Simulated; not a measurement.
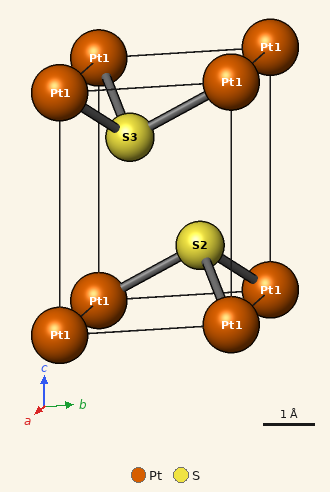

The input geometry of run A (ball-and-stick view of the cell of the calculation, seen slightly off an axis; atoms are numbered from 1 in the order of the input). An atom can appear more than once, as a periodic image.

**PtS₂: a changed input and its effect**

System: PtS₂ (P-3m1, 3 atoms in the cell).
Method of run A: DFT, PBE, plane waves, PAW, Ueff = 5 eV on Pt d, no spin polarisation.

The structure derives from an entry of the Crystallography Open Database. Text and figures count atoms from 1; the logs count them from 0 in places.

## Input, run A
```yaml
crystal:
  lattice:
    - [3.581731651193, 1.089067416753e-10, -7.053444954771e-19]
    - [-1.790865825691, 3.101870599417, 1.410688991028e-18]
    - [-1.003073597251e-18, 1.73737443417e-18, 4.930968873226]
  atoms:
    - { symbol: Pt, position: [-7.924353396228e-35, 6.799490154611e-35, -1.434471372432e-20] }
    - { symbol: S, position: [0.3333333333333, 0.6666666666667, 0.2458755320479] }
    - { symbol: S, position: [0.6666666666667, 0.3333333333333, 0.7541244679521] }
basis:
  ecutwfc: 420
  ecutrho_ratio: 4
kpoints:
  mp_grid: { grid: [8, 8, 6] }
hamiltonian:
  xc: pbe
  hubbard: { sites: [{ species: Pt, l: d, u_eff: 5.0 }], double_counting: fll }
scf:
  occupations: { method: gaussian, width: 0.05 }
output:
  forces: true
  stress: true
```

Command:
```bash
dft run input.yaml --threads 4 --pin off --max-ram 8192MiB --backend cpu --events-out ev --progress --plain --runs-dir out
```

Hardware: 4 threads of Arm Neoverse N1, 24 GiB of memory available, shared host.

## Output, shortened to warnings, some set-up lines, iterations and results (run A)
```
Basis set: ecut = 420 eV, 1055 PW (Γ), exchange–correlation on 48×48×72 points (8 copies of the dense FFT grid, shifted against one another)
Symmetry: 12 space group operations
k-points: 50 of 384
Initial density: superposition of atomic densities (chi_scale 0.1, normalization cell, long waves of neutral atoms under a Hubbard term (reshape's long-wave potential 0.01 eV rms, cloud 2.41 Å wide))
[...]
SCF iter   1: F=—  HF=-14325.423655 eV  |F-HF|=—  |Δ(HF+E_count)|=         —  Δρ=5.29e-2  dr2=6.53e-1  ethr=2.17e-3  ⟨swp⟩=1.0  Hψ=5926  notcnv=0
SCF iter   2: F=—  HF=-14325.645162 eV  |F-HF|=—  |Δ(HF+E_count)|=   2.22e-1  Δρ=2.89e-2  dr2=1.58e-1  ethr=2.17e-3  ⟨swp⟩=2.7  Hψ=1508  notcnv=0
SCF iter   3: F=—  HF=-14325.751347 eV  |F-HF|=—  |Δ(HF+E_count)|=   1.06e-1  Δρ=7.93e-3  dr2=3.01e-2  ethr=5.26e-4  ⟨swp⟩=2.0  Hψ=1548  notcnv=0
SCF iter   4: F=—  HF=-14325.750285 eV  |F-HF|=—  |Δ(HF+E_count)|=   1.06e-3  Δρ=1.32e-3  dr2=1.01e-3  ethr=1.00e-4  ⟨swp⟩=2.0  Hψ=1600  notcnv=0
SCF iter   5: F=—  HF=-14325.751066 eV  |F-HF|=—  |Δ(HF+E_count)|=   7.81e-4  Δρ=3.21e-4  dr2=9.11e-5  ethr=3.37e-6  ⟨swp⟩=2.1  Hψ=1473  notcnv=0
SCF iter   6: F=—  HF=-14325.751159 eV  |F-HF|=—  |Δ(HF+E_count)|=   9.27e-5  Δρ=5.67e-5  dr2=1.31e-6  ethr=3.04e-7  ⟨swp⟩=2.0  Hψ=1498  notcnv=0
SCF iter   7: F=-14325.751162 eV  HF=-14325.751162 eV  |F-HF|=1.18e-7  |Δ(HF+E_count)|=   3.05e-6  Δρ=1.23e-5  dr2=8.67e-8  ethr=3.33e-10  ⟨swp⟩=5.0  Hψ=3603  notcnv=0
SCF 1 converged in 7 iterations: F = -14325.751162 eV  dr2 = 8.67e-8
SCF converged after 7 iterations
Free energy (F): -14325.751162 eV
Harris-Foulkes:  -14325.751162 eV  (|F-HF|=1.18e-7)
Internal energy: -14325.751162 eV  (E = F + TS)
E sigma→0 (E₀):  -14325.751162 eV
Fermi energy:    11.240009 eV
--- Per-component energies (eV) ---
  E_band       = -324.087418
  E_kinetic    = 851.898798
  E_local      = -2991.176814  (includes V_loc(G=0)·N_el)
  E_nonlocal   = 256.273292
  E_hartree    = 1176.129209
  E_xc         = -456.099411
  E_vxc        = -477.924854  (∫ρ·V_xc dr)
  E_hubbard    = 2.338911  (on-site DFT+U / exact-exchange correction)
  E_vhub       = -17.087086  (the Hubbard potential's part of the band-sum identity)
  E_paw        = -10654.402009  (= ΣΔE_a)
  E_vpaw       = -298.336613  (= ΣTr[D̂ρ^β])
  E_aug_tail   = 0.000193  (compensation charges beyond the density's cutoff)
  E_ewald      = -2510.713331
  E_smearing   = -0.000000  (= −TS)
  E_closure    = -0.000000  (closes the sum)
  Σ components = -14325.751162   (vs F -14325.751162, Δ=0.00e0)
--- Forces (eV/Å), atoms counted from 1 ---
  atom   1  Pt     0.00000000    -0.00000000     0.00000000
  atom   2  S      0.00000000    -0.00000000     0.16279980
  atom   3  S     -0.00000000     0.00000000    -0.16279980
  max |Σ_I F_I| component: 2.59e-31 eV/Å
--- Stress (GPa, compression-positive) ---
        3.345513       0.000000      -0.000000
        0.000000       3.345513      -0.000000
       -0.000000      -0.000000       3.319213
  P = ⅓ Tr σ = 3.3367 GPa (33.367 kbar)
Occupation matrices written to [file]
```

The input of run B differs as follows (lines with − go, lines with + come):
```diff
-    - { symbol: Pt, position: [-7.924353396228e-35, 6.799490154611e-35, -1.434471372432e-20] }
-    - { symbol: S, position: [0.3333333333333, 0.6666666666667, 0.2458755320479] }
-    - { symbol: S, position: [0.6666666666667, 0.3333333333333, 0.7541244679521] }
+    - { symbol: Pt, position: [-7.924353396228e-35, 6.799490154611e-35, -1.434471372432e-20], spin: 0.2 }
+    - { symbol: S, position: [0.3333333333333, 0.6666666666667, 0.2458755320479], spin: 0.2 }
+    - { symbol: S, position: [0.6666666666667, 0.3333333333333, 0.7541244679521], spin: 0.2 }
-  hubbard: { sites: [{ species: Pt, l: d, u_eff: 5.0 }], double_counting: fll }
+  mixing: { preconditioner: ldos }
+magnetization:
+  spin_polarized: true
```

What does this change do to the results?

The total energies belong to different models, so their difference says nothing on which is more stable or more accurate. The pressure goes from 3.34 to 2.64 GPa. The largest force goes from 0.163 to 0.003 eV/Å. With spin allowed, the absolute moment of the cell comes to 0.00 μB. The SCF takes 8 iterations against 7. On the same kind of shared host run B took about 1.4 times as long.

## Output, shortened to warnings, some set-up lines, iterations and results (run B)
```
WARN: the starting moments were not kept: the SCF closed with an absolute magnetisation of 4.2e-6 μB, where they sum to 0.6 μB in size (3 sites). That is at most 0.1 of that sum. Measured as dr2_m measures the in/out step, that magnetisation stands 1.9e-12 eV from none, at or under the dr2_threshold of 1.0e-7 eV: it is no larger than a step whose dr2_m would equal this threshold. The system may …
Basis set: ecut = 420 eV, 1055 PW (Γ), exchange–correlation on 48×48×72 points (8 copies of the dense FFT grid, shifted against one another)
Symmetry: 12 space group operations
k-points: 50 of 384
Initial density: superposition of atomic densities (chi_scale 0.1, normalization cell)
[...]
SCF iter   1: F=—  HF=-14327.486347 eV  |F-HF|=—  |Δ(HF+E_count)|=         —  Δρ=3.77e-2 (↑3.77e-2 ↓3.35e-2)  dr2=2.19e0  dr2_m=2.99e-2  M=0.000 μB ∫|m|=0.010 μB  β_m=0.30  …
SCF iter   2: F=—  HF=-14327.759142 eV  |F-HF|=—  |Δ(HF+E_count)|=   2.73e-1  Δρ=2.17e-2 (↑2.17e-2 ↓2.00e-2)  dr2=3.92e-1  dr2_m=1.46e-2  M=0.000 μB ∫|m|=0.007 μB  β_m=0.41  …
SCF iter   3: F=—  HF=-14328.086044 eV  |F-HF|=—  |Δ(HF+E_count)|=   3.27e-1  Δρ=9.15e-3 (↑9.15e-3 ↓9.04e-3)  dr2=4.05e-2  dr2_m=2.71e-3  M=0.000 μB ∫|m|=0.004 μB  β_m=0.66  …
SCF iter   4: F=—  HF=-14328.177379 eV  |F-HF|=—  |Δ(HF+E_count)|=   9.13e-2  Δρ=1.00e-3 (↑9.96e-4 ↓1.00e-3)  dr2=2.58e-3  dr2_m=1.68e-6  M=0.000 μB ∫|m|=0.000 μB  β_m=0.57  …
SCF iter   5: F=—  HF=-14328.177497 eV  |F-HF|=—  |Δ(HF+E_count)|=   1.18e-4  Δρ=3.48e-4 (↑3.48e-4 ↓3.46e-4)  dr2=9.47e-5  dr2_m=1.36e-6  M=0.000 μB ∫|m|=0.000 μB  β_m=0.76  …
SCF iter   6: F=—  HF=-14328.177771 eV  |F-HF|=—  |Δ(HF+E_count)|=   2.75e-4  Δρ=4.84e-5 (↑4.73e-5 ↓4.84e-5)  dr2=2.18e-6  dr2_m=4.87e-8  M=0.000 μB ∫|m|=0.000 μB  β_m=0.87  …
SCF iter   7: F=—  HF=-14328.177777 eV  |F-HF|=—  |Δ(HF+E_count)|=   5.78e-6  Δρ=4.09e-6 (↑4.09e-6 ↓4.08e-6)  dr2=3.36e-8  dr2_m=1.92e-10  M=0.000 μB ∫|m|=0.000 μB  β_m=0.83  …
SCF iter   8: F=-14328.177777 eV  HF=-14328.177777 eV  |F-HF|=5.02e-9  |Δ(HF+E_count)|=   1.10e-8  Δρ=1.67e-6 (↑1.67e-6 ↓1.63e-6)  dr2=6.71e-9  dr2_m=2.60e-11  M=0.000 μB …
SCF 1 converged in 8 iterations: F = -14328.177777 eV  dr2 = 6.71e-9
WARN: the starting moments were not kept: the SCF closed with an absolute magnetisation of 4.2e-6 μB, where they sum to 0.6 μB in size (3 sites). That is at most 0.1 of that sum. Measured as dr2_m measures the in/out step, that magnetisation stands 1.9e-12 eV from none, at or under the …
SCF converged after 8 iterations
Magnetization: 0.0000 μB (15.0000 up, 15.0000 down)
Absolute magnetization: 0.0000 μB (∫|ρ↑−ρ↓|, with the PAW one-centre terms)
Spin contamination: 0.0000 ħ² per cell (⟨S²⟩ above its minimum at these occupations)
Per-site moments (μB) at R_I (Å): [(6.342203878715505e-7, 0.9888126724213874), (4.116022170063557e-7, 0.9888126724213874), (4.116022170364676e-7, 0.9888126724213874)]
Free energy (F): -14328.177777 eV
Harris-Foulkes:  -14328.177777 eV  (|F-HF|=5.02e-9)
Internal energy: -14328.177777 eV  (E = F + TS)
E sigma→0 (E₀):  -14328.177777 eV
Fermi energy:    11.414206 eV
--- Per-component energies (eV) ---
  E_band       = -314.663460
  E_kinetic    = 850.092588
  E_local      = -2981.411431  (includes V_loc(G=0)·N_el)
  E_nonlocal   = 255.320749
  E_hartree    = 1168.403301
  E_xc         = -456.010480
  E_vxc        = -477.807537  (∫ρ·V_xc dr)
  E_paw        = -10653.859365  (= ΣΔE_a)
  E_vpaw       = -297.660935  (= ΣTr[D̂ρ^β])
[...]
```

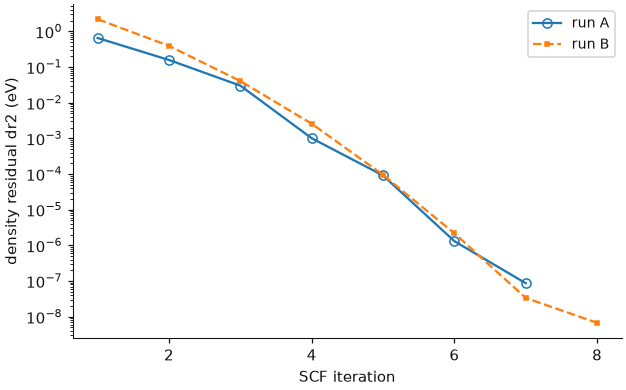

Convergence of the two runs: density residual dr2 against the SCF iteration. Run A takes 7 iterations in all, and run B takes 8.

## The two runs side by side

| quantity | run A | run B |
| --- | --- | --- |
| outcome | converged | converged |
| free energy per atom (eV) | −4775.2504 | −4776.0593 |
| pressure (GPa) | 3.34 | 2.64 |
| largest force (eV/Å) | 0.163 | 0.003 |
| SCF iterations | 7 | 8 |
| irreducible k-points | 50 | 50 |
| plane waves at Γ | 1055 | 1055 |
| net moment of the cell (μB) | – | 0.00 |
| absolute moment of the cell (μB) | – | 0.00 |
| wall time (shared host) | 2 s | 2.9 s |

For both runs: Spin–orbit coupling is left out, which matters for Pt. For run B: Warnings: some starting moments were not kept.
